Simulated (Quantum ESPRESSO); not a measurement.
System: TiO₂, space group Pnma (No. 62), 12 atoms in the cell. The cell is scaled at fixed shape and fractional positions. At 11.66 Å³/atom, a = 9.52 Å, b = 2.98 Å, c = 4.93 Å, α = 90.00°, β = 90.00°, γ = 90.00°. Computed with Quantum ESPRESSO: PBE, SSSP 1.3 efficiency PBE, no spin polarisation, no spin-orbit coupling, 3×9×6 k mesh, 748 eV cutoff.

At 1.3 GPa the lowest conduction levels at the points plotted lie 2.52 eV (Γ) and 2.70 eV (Y) above the valence top at Γ.

### How does each level move from −9.6 GPa to 10.6 GPa?

Γ rises by 0.28 eV and Y rises by 0.29 eV. Straight lines through the points have slopes of +14 at Γ and +15 at Y (meV per GPa). The lowest is the one at Γ, over the whole range.

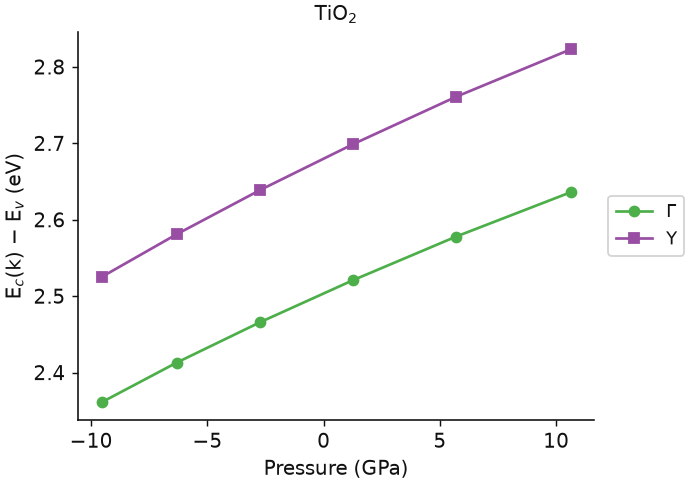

Lowest conduction level at each named k point, counted from the valence-band top at Γ. In reduced coordinates of the cell that was run, Y is (0, 0, 0.5).

| pressure | Γ (eV) | Y (eV) | volume (Å³/atom) |
| --- | --- | --- | --- |
| −9.6 GPa | 2.36 | 2.53 | 12.12 |
| −6.3 GPa | 2.41 | 2.58 | 11.89 |
| −2.7 GPa | 2.47 | 2.64 | 11.66 |
| 1.3 GPa | 2.52 | 2.70 | 11.43 |
| 5.7 GPa | 2.58 | 2.76 | 11.20 |
| 10.6 GPa | 2.64 | 2.82 | 10.97 |

The smallest gap over all k points computed is 2.33, 2.38, 2.43, 2.48, 2.53 and 2.59 eV in turn; it lies up to 0.05 eV under the lowest value plotted. LDA, GGA and most meta-GGA functionals understate gaps. The usual form of TiO2 is rutile or anatase. A mesh with an odd division misses points of the zone boundary, where a smaller gap can lie.

Cost: 6 timed runs behind this (PBE single point; inputs of 12 atoms) took 2 to 2.2 min of wall time each (median 2 min), on 2 MPI ranks of Intel Xeon 6975P-C (Granite Rapids). Launch command: `OMP_NUM_THREADS=1 mpirun -n 2 pw.x -nk 2 -in pw.in > pw.out`. The hosts were shared with other jobs. The version of Quantum ESPRESSO was 7.5.
